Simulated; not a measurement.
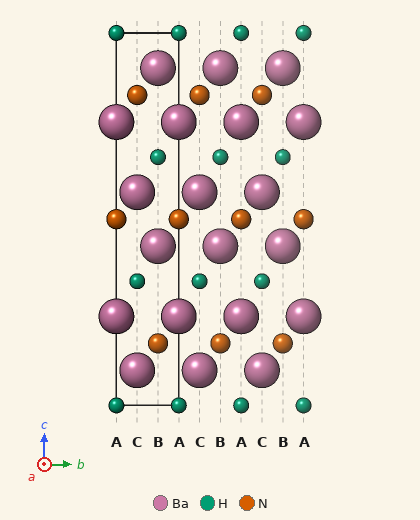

Projection along an edge of the hexagonal mesh, stacking direction c upwards. The dashed lines mark the three columns A (0, 0), B (1/3, 2/3) and C (2/3, 1/3). The sequence starts with the first layer at or above the cell's origin.

Ba2HN (space group R-3m, No. 166). Coordinates: a calculation's input that goes back to an entry of the Crystallography Open Database (an earlier step may have relaxed or displaced it).

### Read off the stacking sequence over one period.

H(A) – Ba(C) – N(B) – Ba(A) – H(C) – Ba(B) – N(A) – Ba(C) – H(B) – Ba(A) – N(C) – Ba(B) (twelve layers in 20.72 Å).

Heights of the layers:

| layer | atoms (column) | height (Å) | to next (Å) |
| --- | --- | --- | --- |
| 1 | H(A) | 0.00 | 1.95 |
| 2 | Ba(C) | 1.95 | 1.50 |
| 3 | N(B) | 3.45 | 1.50 |
| 4 | Ba(A) | 4.95 | 1.95 |
| 5 | H(C) | 6.91 | 1.95 |
| 6 | Ba(B) | 8.86 | 1.50 |
| 7 | N(A) | 10.36 | 1.50 |
| 8 | Ba(C) | 11.86 | 1.95 |
| 9 | H(B) | 13.81 | 1.95 |
| 10 | Ba(A) | 15.77 | 1.50 |
| 11 | N(C) | 17.27 | 1.50 |
| 12 | Ba(B) | 18.77 | 1.95 |

Timing: the run behind this (4 atoms in its input) took 11 s of wall time on one NVIDIA H100 GPU, with 2 threads of AMD EPYC 7R13 (Zen 3). The host was shared, and the program was a development build.
